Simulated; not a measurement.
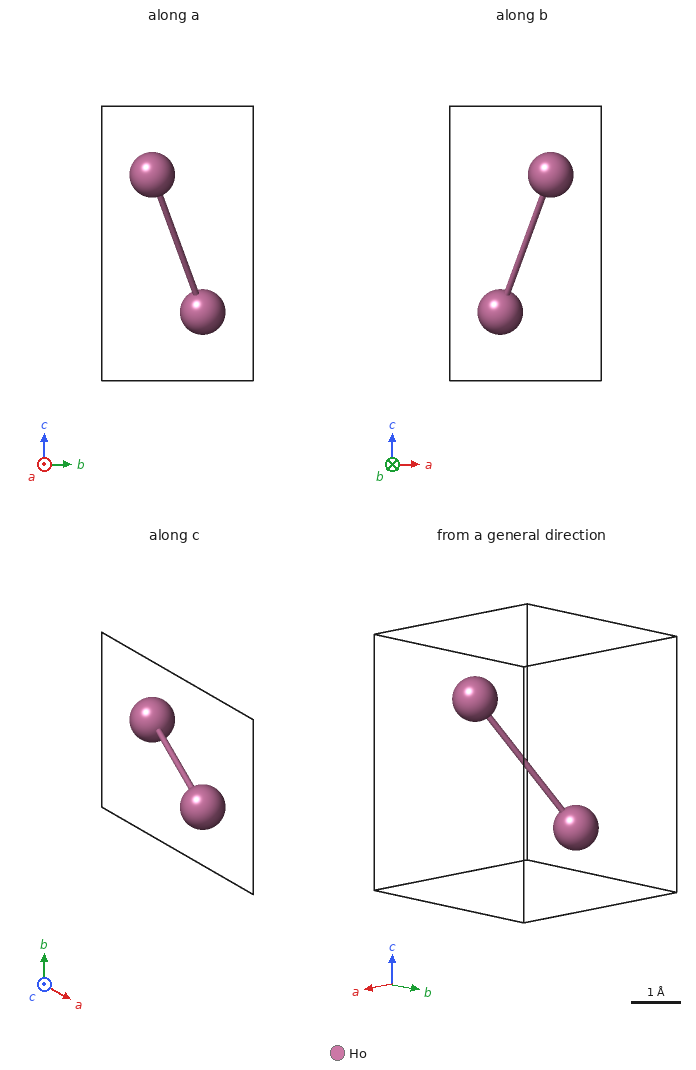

View along the a axis, along the b axis, along the c axis and from a general direction, drawn as a ball-and-stick model. Atoms at the boundary of the conventional unit cell (the box) are drawn once for each face, edge or corner they touch.

Question: How many atoms count towards one cell?

Answer: 2 (holmium), counting shared atoms by their share.

Question: What lattice type does the structure have?

Answer: Primitive hexagonal.

Question: Which space group does it belong to?

Answer: P6_3/mmc (No. 194), with Ho on 2c.

Question: Which textbook structure type do you recognise?

Answer: Hexagonal close-packed (Mg type).

Question: What is the topology of the bonding, in broad terms?

Answer: The bonds build a three-dimensional framework.

The cell started as a structure as deposited in the Crystallography Open Database. Earlier steps of the study may have refined or changed the cell and positions. It went into a calculation with the program.

Run time: the run behind this (2 atoms in its input) needed 21 s of wall time on 2 threads of Intel Xeon Platinum 8488C (Sapphire Rapids), with a peak memory of 0.68 GiB. The host was shared, and the program was a development build.
